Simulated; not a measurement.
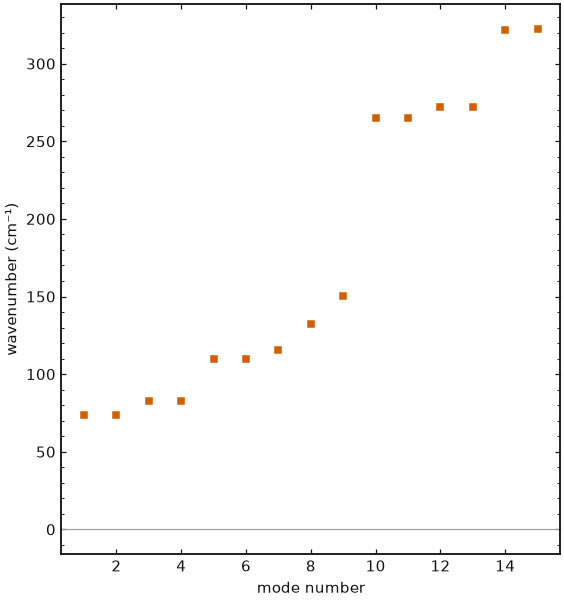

The picture above shows the zone-centre optical phonon frequencies (the three acoustic modes are left out).

Calculation: harmonic phonon frequencies at the zone centre with atoms at rest in the given cell, without the long-range term of polar modes, the three translations left out, imaginary frequencies are negative; plane waves with PAW datasets, Γ-centred k mesh. Level: PBEsol, no spin polarisation.

For which of these solids was it computed?
A. SiO₂, I-42d (No. 122), 15.2 Å³/atom
B. Hf₂S, P6_3/mmc (No. 194), 18.9 Å³/atom
C. Ta₂Si, I4/mcm (No. 140), 15.8 Å³/atom

B, Hf₂S: modes from 73.5 to 322.4 cm⁻¹. The others give: Ta₂Si, modes from 112.3 to 435.7 cm⁻¹; SiO₂, modes from 131.9 to 1101.4 cm⁻¹.

For Hf₂S, limits of the calculation: metal sensitive to the k mesh.

For Ta₂Si, limits of the calculation: metal sensitive to the k mesh.

Timing: 3 timed runs behind this (PBEsol phonon) needed 4.2 to 18 min of wall time each, on 2 threads of AMD EPYC (Zen 3) or Intel Xeon Platinum 8259CL (Skylake/Cascade Lake). The hosts were shared, so the times are rough. The program was a development build.
